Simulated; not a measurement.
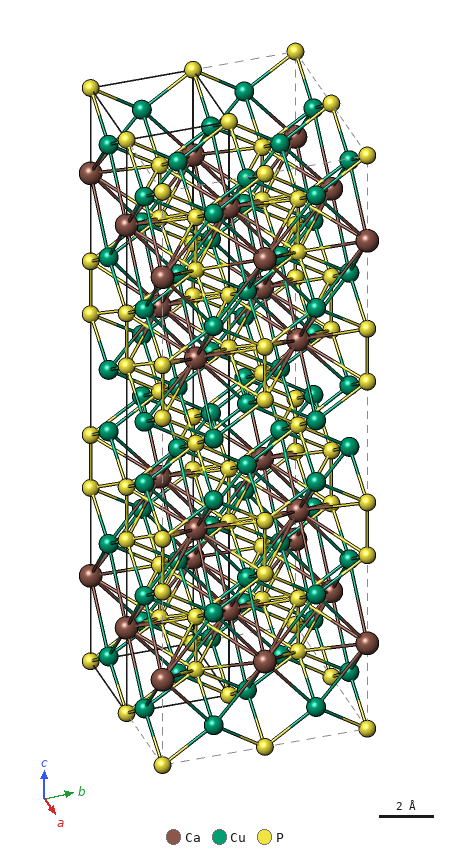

Ball-and-stick drawing of the structure, looking from a general direction. The conventional unit cell (solid box) is repeated to 2×2×1 cells. Cell: a = 4.045 Å, b = 4.045 Å, c = 24.793 Å, α = 90.00°, β = 90.00°, γ = 90.00°.

In words:

The structure is one of Ca$_{2}$Cu$_{6}$P$_{5}$. It is body-centred tetragonal, space group I4/mmm (No. 139). Content of the cell: 4 Ca, 12 Cu, 10 P (Z = 2).

The structure comes from a structure listed in the Materials Project. It was relaxed at fixed volume with DFT PBE, scalar-relativistic, plane waves, PAW.

Cost: the PBE fixed-volume relaxation behind this (13 atoms in its input) took 28 s on 8 threads of Intel Xeon 6975P-C (Granite Rapids), with a peak memory of 1.6 GiB. The host was shared with other jobs. The program was a development build.
